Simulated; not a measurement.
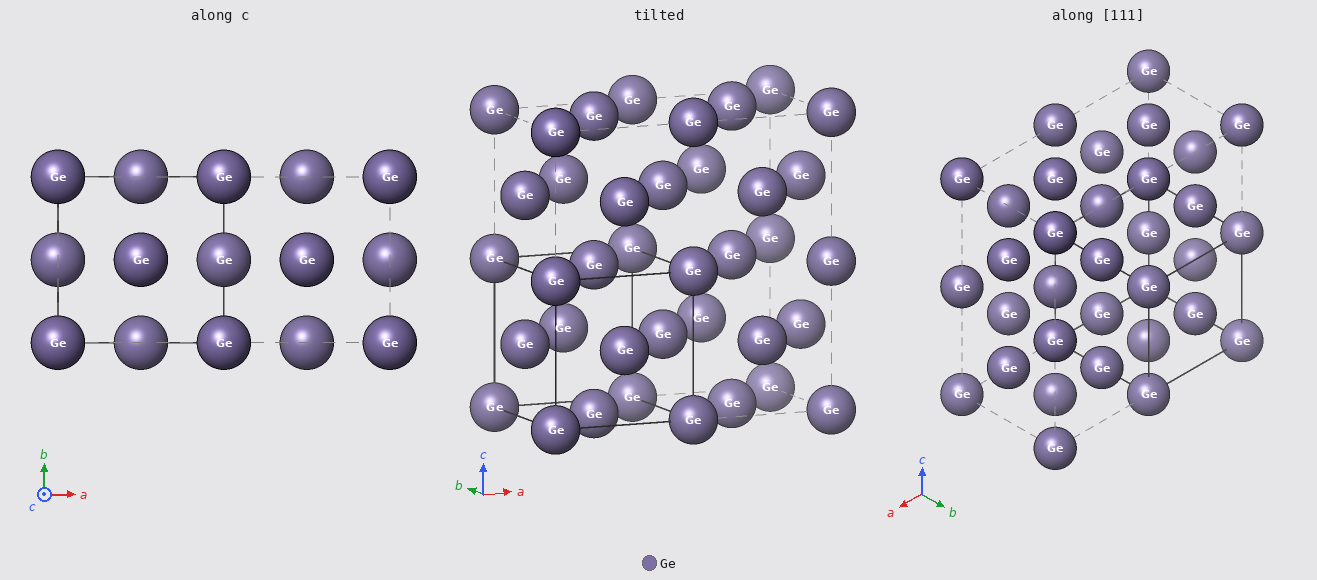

Crystal structure, spheres-only style, seen along the c axis, slightly off an axis and along [111]. Solid lines give the conventional unit cell, repeated here 2×1×2 times. Cell: a = 4.327 Å, b = 4.327 Å, c = 4.327 Å, α = 90.00°, β = 90.00°, γ = 90.00°.

State composition, symmetry and coordination.

The element is germanium. The atoms follow space group Fm-3m (No. 225); the Bravais lattice is face-centred cubic. In terms of structure types, this is face-centred cubic (Cu type). The cell holds four atoms. Around each Ge lie twelve Ge in a cuboctahedral arrangement at about 3.1 Å.

The cell started as a measured structure from the Crystallography Open Database, with elements exchanged, so it need not be a known form of the compound. The cell was then strained or its atoms displaced on purpose. It was run through an electronic-structure code as a DFT input.

At this level of theory the cell isn't at rest (stretched, at -5 GPa), so its distances can differ from those at equilibrium, the more so the softer the solid.

Timing: the PBEsol single point behind this took 4.4 s (wall time) on one thread (processor not recorded). Command: `dft run input.yaml --threads 1 --pin off --max-ram 1331MiB --backend cpu --events-out ev --progress --plain --runs-dir out`. The program was a development build.
